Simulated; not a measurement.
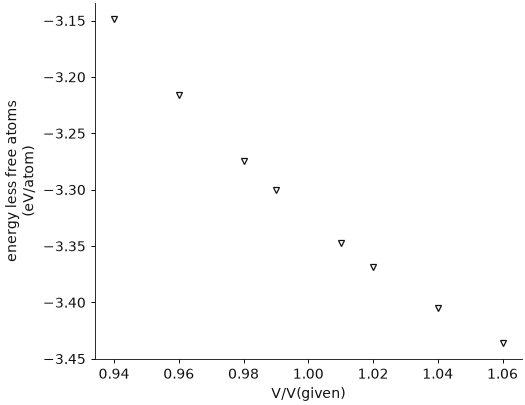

The figure shows the energy less free atoms against V/V(given).

How it was computed, with an electronic-structure code: periodic Kohn-Sham DFT of a crystal at fixed atoms, scaled to the stated factor times the given cell; pressure positive in compression, energy less spherical unpolarised free atoms. Level: PBEsol.

> For which of these solids was it computed?
A. Sb, Pm-3m (No. 221), 31.6 Å³/atom
B. Li, R-3m (No. 166), 21.1 Å³/atom
C. SnSe, Fm-3m (No. 225), 27.3 Å³/atom
D. InTe, Fm-3m (No. 225), 24.0 Å³/atom

D, InTe: energy less free atoms from −3.4362 eV/atom to −3.1487 eV/atom. The others give: Sb, energy less free atoms from −4.5294 eV/atom to −4.4171 eV/atom; SnSe, energy less free atoms from −4.4747 eV/atom to −4.4364 eV/atom; Li, energy less free atoms from −1.9710 eV/atom to −1.9626 eV/atom.

For InTe, limits of the calculation: no spin-orbit coupling on heavy atoms; the volumes run don't bracket the minimum of the energy, so any equilibrium value is extrapolated.

For Li, limits of the calculation: the volumes run don't bracket the minimum of the energy, so any equilibrium value is extrapolated; the atomic fractions, and in a volume scan the shape, are frozen while scaling, which makes layered, chain and framework solids too stiff.

For Sb, limits of the calculation: no spin-orbit coupling on heavy atoms; the volumes run don't bracket the minimum of the energy, so any equilibrium value is extrapolated.

For SnSe, limits of the calculation: small gap, it may come from the mesh.

Timing: 28 timed runs behind this needed 6 to 17 s of wall time each (median 8.3 s), on one thread of various Arm Neoverse and Intel Xeon processors. Launch command of the longest: `dft run input.yaml --threads 1 --pin off --max-ram 3072MiB --backend cpu --events-out ev --progress --plain --runs-dir out`. The hosts were shared with other jobs. The program was a development build.
